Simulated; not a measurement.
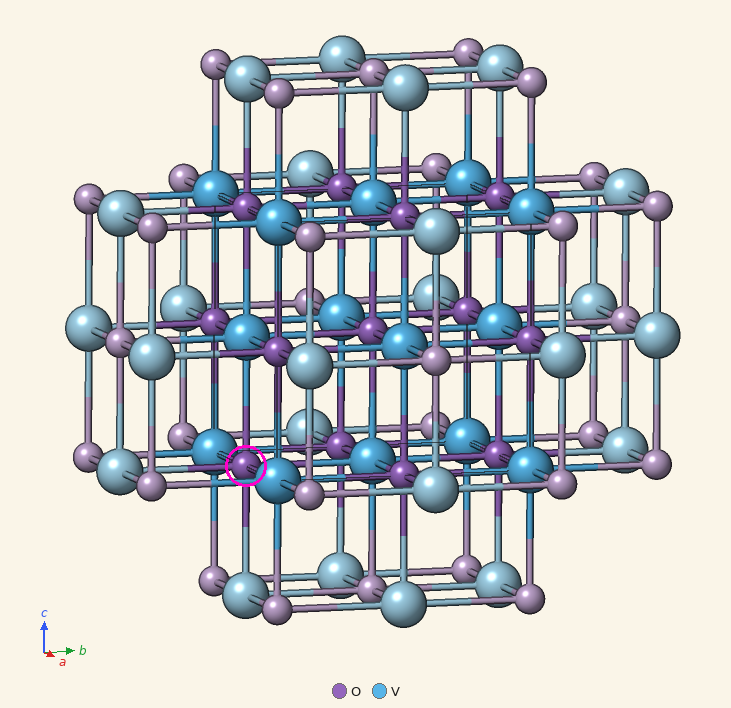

Structure drawing (ball-and-stick), viewed slightly off an axis. The frame is the drawn cell (a repeat of the simulation cell); atoms at its boundary are shown with their periodic copies. Every bond is drawn to its end, so some atoms lie outside the box, in fainter colours.

Sticks mark O–V up to 2.81 Å (cut-off distances).

Question: Count the atoms and give the formula.

Answer: VO. The cell holds 4 V, 4 O, counting shared atoms by their share.

Question: Identify the circled atom and its coordination.

Answer: It is an oxygen atom, bonded to six V in an octahedral arrangement.

Question: What does the coordination shell of V look like?

Answer: Each V has six O in an octahedral arrangement. Some metal-metal contacts may not be counted.

Question: In how many dimensions do the bonds extend?

Answer: The bonds build a three-dimensional framework.

Question: What pseudo-symmetry does the cell have?

Answer: Strictly the space group is C2/m (No. 12, within 0.01 Å). It is a distorted form of a face-centred cubic structure, space group Fm-3m (No. 225) within 0.25 Å: rock salt (NaCl type).

The model was built from a structure listed in the Materials Project. Later steps of the study changed the cell or its atoms. It was run through an electronic-structure code as a DFT input.

Cost: the PBE+U single point behind this (4 atoms in its input) took 19 s on one thread (processor not recorded). Launch command: `dft run input.yaml --threads 1 --pin off --max-ram 1331MiB --backend cpu --events-out ev --progress --plain --runs-dir out`. The program was a development build.
